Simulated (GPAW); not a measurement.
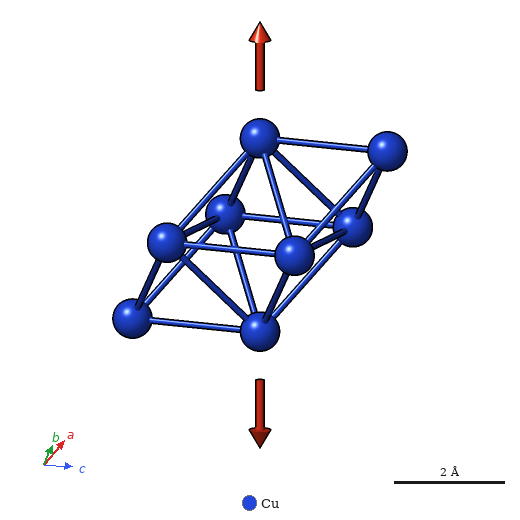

Cu, face-centred cubic (Cu type), space group Fm-3m (No. 225). The run's cell of 1 atom is drawn unstrained, with atoms on its boundary repeated; the arrows mark the Cartesian direction z, along which it is stretched or compressed while the other dimensions are held. The atoms keep their fractional positions. The cell is a structure as deposited in the Crystallography Open Database.

Alike in all runs: GPAW 26.7.0; functional PBEsol; potentials PAW data sets generated in the run's folder for this functional; cutoff 600 eV; k mesh 13 × 13 × 13 on the run's cell of 1 atom; occupations fermi-dirac, width 0.05 eV; no spin polarisation; no spin-orbit coupling. Stress is positive in compression, averaged over the directions named.

| strain (%) | ΔE (meV/atom) | stress along z (GPa) | stress across, x/y (GPa) |
| --- | --- | --- | --- |
| −4 | -2.0 | 3.23 | 0.93 |
| −2 | -4.1 | -0.97 | -2.13 |
| −1 | -2.7 | -2.95 | -3.46 |
| 0 | 0.0 | -4.74 | -4.74 |
| +1 | 3.9 | -6.43 | -5.93 |
| +2 | ? | ? | ? |
| +4 | 22.8 | -11.08 | -8.97 |

How stiff is the crystal along the strain, and what belongs in the row left out?

The slope at zero strain is -179 GPa per unit strain, so the clamped-ion stiffness of this cell along z (C33 in these Cartesian axes) is about 180 GPa. The fit puts the stress at +2 % at -8.11 GPa. The run gave -8.06 GPa along, -7.02 GPa across and ΔE = 9.1 meV/atom.

At which strain does the stress along the strained direction vanish?

Near −2.5 %: the cell as given is stretched along it at this level of theory (-4.7 GPa), so the energy is least there and not at zero.

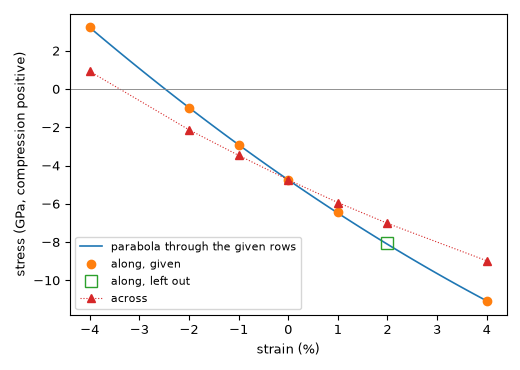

Stress against strain.

Caveat: the density grid can change from cell to cell, which puts small steps into energies and stress; the slope belongs to a cell under 5 GPa of tension, not to the crystal at rest.

Timing: 7 timed runs behind this (PBEsol single point) took 15 to 28 s of wall time each (median 28 s), on one thread of Arm Neoverse V1. The hosts were shared, so the times are rough.
